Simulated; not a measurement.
**Mending a single-point calculation on Ru**

System: Ru (P6₃/mmc, 2 atoms in the cell).
Method of the first run: DFT, PBEsol, plane waves, PAW, PAW set soft_1, no spin polarisation.

The structure derives from an entry of the Crystallography Open Database. Some settings of this run were made unusual or wrong on purpose. Text and figures count atoms from 1; the logs count them from 0 in places.

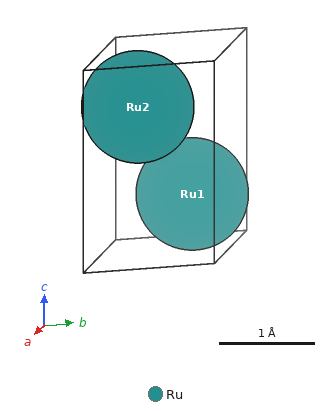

Fig. 1: The structure (ball-and-stick view of the cell of the calculation, seen slightly off an axis; atoms are numbered from 1 in the order of the input).

### Input, the first run
```yaml
crystal:
  lattice:
    - [1.43861542, 0.0, 0.0]
    - [-0.71930771, 1.2458775, 0.0]
    - [0.0, 0.0, 2.20266407]
  atoms:
    - { symbol: Ru, position: [0.3333333333, 0.6666666667, 0.25] }
    - { symbol: Ru, position: [0.6666666667, 0.3333333333, 0.75] }
basis:
  ecutwfc: 420
kpoints:
  mp_grid: { grid: [21, 21, 12] }
hamiltonian:
  xc: pbesol
  pseudopotentials: { kind: paw, paw: { folder: soft_1 } }
scf:
  occupations: { method: gaussian, width: 0.15 }
  max_iter: 50
output:
  forces: true
  eigenvalues: true
  stress: true
```

Command:
```bash
dft run input.yaml --threads 1 --pin off --max-ram 2048MiB --backend cpu --events-out ev --progress --plain --runs-dir out
```

Hardware: 1 thread of AMD EPYC (Zen 5), 64 GiB of memory available, shared host.

### Output, shortened to warnings, some set-up lines, iterations and results (the first run)
```
Warning: [file] the record states the generating functional pbe (its physics header spells it `PBE`), which answers neither for hamiltonian.xc's functional nor for the pbesol family's — results may be inconsistent (PPs are generated against a specific XC)
Basis set: ecut = 420 eV, 97 PW (Γ), exchange–correlation on 20×20×30 points (8 copies of the dense FFT grid, shifted against one another)
Symmetry: 24 space group operations
k-points: 336 of 5292
Initial density: superposition of atomic densities (chi_scale 0.1, normalization cell)
[...]
SCF iter   1: F=—  HF=-11169.124534 eV  |F-HF|=—  |Δ(HF+E_count)|=         —  Δρ=7.73e-1  dr2=6.48e0  ethr=3.10e-3  ⟨swp⟩=1.0  Hψ=53226  notcnv=0
SCF iter   2: F=—  HF=-11178.776627 eV  |F-HF|=—  |Δ(HF+E_count)|=    9.65e0  Δρ=4.02e-1  dr2=1.78e0  ethr=3.10e-3  ⟨swp⟩=3.0  Hψ=21507  notcnv=0  defer=898
SCF iter   3: F=—  HF=-11182.140648 eV  |F-HF|=—  |Δ(HF+E_count)|=    3.36e0  Δρ=2.82e-2  dr2=8.35e-3  ethr=3.10e-3  ⟨swp⟩=3.8  Hψ=18999  notcnv=0  defer=898
SCF iter   4: F=—  HF=-11182.132277 eV  |F-HF|=—  |Δ(HF+E_count)|=   8.37e-3  Δρ=3.40e-3  dr2=1.30e-4  ethr=2.61e-5  ⟨swp⟩=2.5  Hψ=13374  notcnv=0  defer=866
SCF iter   5: F=—  HF=-11182.132181 eV  |F-HF|=—  |Δ(HF+E_count)|=   9.57e-5  Δρ=3.60e-4  dr2=1.24e-6  ethr=4.05e-7  ⟨swp⟩=2.6  Hψ=13076  notcnv=0  defer=866
SCF iter   6: F=—  HF=-11182.132183 eV  |F-HF|=—  |Δ(HF+E_count)|=   1.65e-6  Δρ=2.75e-5  dr2=1.02e-8  ethr=3.13e-10  ⟨swp⟩=13.1  Hψ=51077  notcnv=0
SCF iter   7: F=-11182.132183 eV  HF=-11182.132183 eV  |F-HF|=2.36e-11  |Δ(HF+E_count)|=   5.41e-9  Δρ=1.82e-6  dr2=1.62e-11  ethr=3.18e-11  ⟨swp⟩=2.9  Hψ=27175  notcnv=0
SCF 1 converged in 7 iterations: F = -11182.132183 eV  dr2 = 1.62e-11
SCF converged after 7 iterations
Free energy (F): -11182.132183 eV
Harris-Foulkes:  -11182.132183 eV  (|F-HF|=2.36e-11)
Internal energy: -11182.127018 eV  (E = F + TS)
E sigma→0 (E₀):  -11182.129600 eV
Entropy (-TS):   -0.005165 eV (-2.583 meV/atom)
Fermi energy:    160.115119 eV
--- Per-component energies (eV) ---
  E_band       = 3477.242694
  E_kinetic    = 1656.968675
  E_local      = 1738.577961  (includes V_loc(G=0)·N_el)
  E_nonlocal   = 1368.725974
  E_hartree    = 69.514194
  E_xc         = -404.920840
  E_vxc        = -516.827588  (∫ρ·V_xc dr)
  E_paw        = -7129.049030  (= ΣΔE_a)
  E_vpaw       = -909.233139  (= ΣTr[D̂ρ^β])
  E_aug_tail   = 0.002359  (compensation charges beyond the density's cutoff)
  E_ewald      = -8482.452904
  E_core_change = 0.506593  (= ΣΔE_core)
  E_smearing   = -0.005165  (= −TS)
  E_closure    = 0.000000  (closes the sum)
  Σ components = -11182.132183   (vs F -11182.132183, Δ=0.00e0)
--- Forces (eV/Å), atoms counted from 1 ---
  atom   1  Ru     0.00000000    -0.00000000    -0.00000000
  atom   2  Ru     0.00000000     0.00000000     0.00000000
  max |Σ_I F_I| component: 2.96e-16 eV/Å
--- Stress (GPa, compression-positive) ---
    29661.340975       0.000000      -0.000000
        0.000000   29661.340975       0.000000
       -0.000000       0.000000   33259.069003
  P = ⅓ Tr σ = 30860.5837 GPa (308605.837 kbar)
```

> What should be changed in this input?

The input was spoiled on purpose: a lattice far too small (`crystal.lattice`). The atoms are squeezed together and the pressure is enormous. The program still converged; that alone doesn't make its numbers results for the intended system. Warnings of the run: the PAW datasets were made with another functional.

A run of the same system that converges differs from this input as follows (lines with − go, lines with + come):
```diff
-    - [1.43861542, 0.0, 0.0]
-    - [-0.71930771, 1.2458775, 0.0]
-    - [0.0, 0.0, 2.20266407]
+    - [2.7184661087, 0.0, 0.0]
+    - [-1.3592330543, 2.3542607094, 0.0]
+    - [0.0, 0.0, 4.2293895719]
-  max_iter: 50
```

### Output, shortened to warnings, some set-up lines, iterations and results (the second run)
```
Warning: [file] the record states the generating functional pbe (its physics header spells it `PBE`), which answers neither for hamiltonian.xc's functional nor for the pbesol family's — results may be inconsistent (PPs are generated against a specific XC)
Basis set: ecut = 420 eV, 537 PW (Γ), exchange–correlation on 40×40×60 points (8 copies of the dense FFT grid, shifted against one another)
Symmetry: 24 space group operations
k-points: 336 of 5292
Initial density: superposition of atomic densities (chi_scale 0.1, normalization cell)
[...]
SCF iter   1: F=—  HF=-11634.578424 eV  |F-HF|=—  |Δ(HF+E_count)|=         —  Δρ=1.31e-1  dr2=4.45e0  ethr=3.10e-3  ⟨swp⟩=4.9  Hψ=25988  notcnv=0
SCF iter   2: F=—  HF=-11633.503485 eV  |F-HF|=—  |Δ(HF+E_count)|=    1.07e0  Δρ=7.02e-2  dr2=1.27e0  ethr=3.10e-3  ⟨swp⟩=2.3  Hψ=13690  notcnv=0  defer=51
SCF iter   3: F=—  HF=-11633.090012 eV  |F-HF|=—  |Δ(HF+E_count)|=   4.13e-1  Δρ=3.95e-3  dr2=1.68e-3  ethr=3.10e-3  ⟨swp⟩=2.0  Hψ=10577  notcnv=0  defer=51
SCF iter   4: F=—  HF=-11633.091736 eV  |F-HF|=—  |Δ(HF+E_count)|=   1.72e-3  Δρ=3.46e-4  dr2=1.05e-5  ethr=5.24e-6  ⟨swp⟩=2.4  Hψ=14858  notcnv=0  defer=41
SCF iter   5: F=—  HF=-11633.091739 eV  |F-HF|=—  |Δ(HF+E_count)|=   2.90e-6  Δρ=1.44e-4  dr2=3.35e-6  ethr=3.28e-8  ⟨swp⟩=2.0  Hψ=11781  notcnv=0  defer=41
SCF iter   6: F=-11633.091737 eV  HF=-11633.091737 eV  |F-HF|=5.65e-8  |Δ(HF+E_count)|=   1.16e-6  Δρ=2.38e-5  dr2=7.70e-8  ethr=3.13e-10  ⟨swp⟩=3.7  Hψ=29910  notcnv=0
SCF 1 converged in 6 iterations: F = -11633.091737 eV  dr2 = 7.70e-8
SCF converged after 6 iterations
Free energy (F): -11633.091737 eV
Harris-Foulkes:  -11633.091737 eV  (|F-HF|=5.65e-8)
Internal energy: -11633.072424 eV  (E = F + TS)
E sigma→0 (E₀):  -11633.082081 eV
Entropy (-TS):   -0.019313 eV (-9.657 meV/atom)
Fermi energy:    23.281223 eV
--- Per-component energies (eV) ---
  E_band       = -113.995601
  E_kinetic    = 920.215549
  E_local      = -2535.405150  (includes V_loc(G=0)·N_el)
  E_nonlocal   = 828.401863
  E_hartree    = 837.644641
  E_xc         = -338.475971
  E_vxc        = -429.417291  (∫ρ·V_xc dr)
  E_paw        = -6879.867847  (= ΣΔE_a)
  E_vpaw       = -573.072380  (= ΣTr[D̂ρ^β])
  E_aug_tail   = 0.001201  (compensation charges beyond the density's cutoff)
  E_ewald      = -4466.093302
  E_core_change = 0.506593  (= ΣΔE_core)
  E_smearing   = -0.019313  (= −TS)
  E_closure    = 0.000000  (closes the sum)
  Σ components = -11633.091737   (vs F -11633.091737, Δ=0.00e0)
--- Forces (eV/Å), atoms counted from 1 ---
  atom   1  Ru    -0.00000000    -0.00000000     0.00000000
  atom   2  Ru     0.00000000     0.00000000     0.00000000
  max |Σ_I F_I| component: 4.63e-18 eV/Å
--- Stress (GPa, compression-positive) ---
       -7.050038      -0.000000       0.000000
       -0.000000      -7.050038       0.000000
        0.000000       0.000000      -0.782483
  P = ⅓ Tr σ = -4.9609 GPa (-49.609 kbar)
```

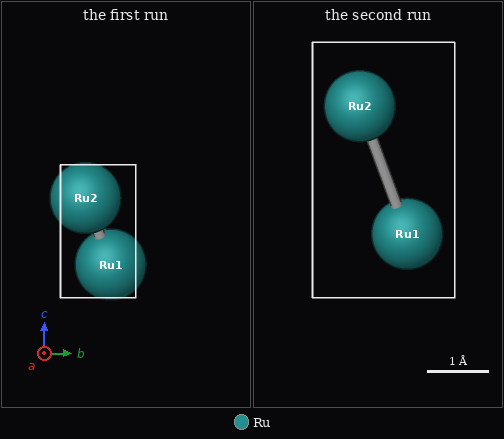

Fig. 2: The two input geometries at one scale (ball-and-stick view of the cell of the calculation, along the a axis). The atoms keep their places relative to the cell (all moves are under 0.005 Å). The volume changes by +585.6 %, with a = b 1.439 → 2.718 Å (+89.0 %), c 2.203 → 4.229 Å (+92.0 %). Among the contacts that change: Ru1–Ru1 1.439 → 2.718 Å, Ru1–Ru2 1.379 → 2.633 Å.

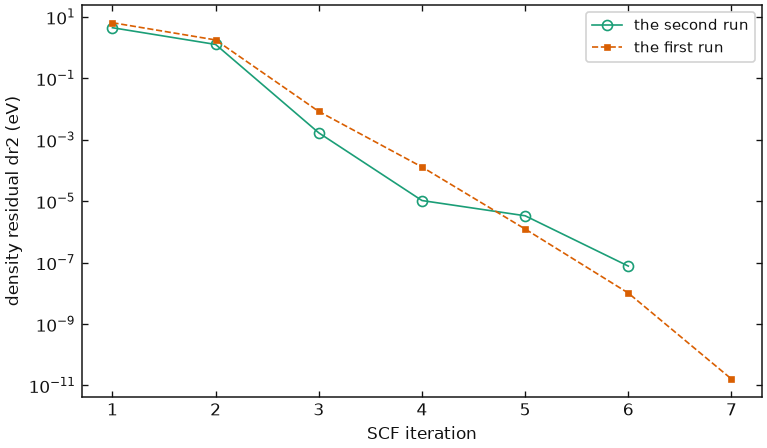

Fig. 3: Convergence of the two runs: density residual dr2 against the SCF iteration. The second run takes 6 iterations in all, and the first run takes 7.

### The two runs side by side

| quantity | the first run | the second run |
| --- | --- | --- |
| outcome | converged | converged |
| free energy per atom (eV) | −5591.0661 | −5816.5459 |
| energy per atom, smearing taken to zero (eV) | −5591.0648 | −5816.5410 |
| gap on the mesh (eV) | 0.00 | 0.00 |
| pressure (GPa) | 30860.58 | −4.96 |
| volume per atom (Å³) | 1.97 | 13.53 |
| largest force (eV/Å) | 0.000 | 0.000 |
| SCF iterations | 7 | 6 |
| irreducible k-points | 336 | 336 |
| plane waves at Γ | 97 | 537 |
| wall time (shared host) | 1.8 s | 3.4 s |

With the same functional and potentials, the second run lies 225479.8 meV per atom lower. The pressure goes from 30860.58 to −4.96 GPa. The volume per atom goes from 1.97 to 13.53 Å³. The SCF takes 6 iterations against 7. The plane waves at Γ go from 97 to 537.

Notes on the second run: The program warns: the PAW datasets were made with another functional.
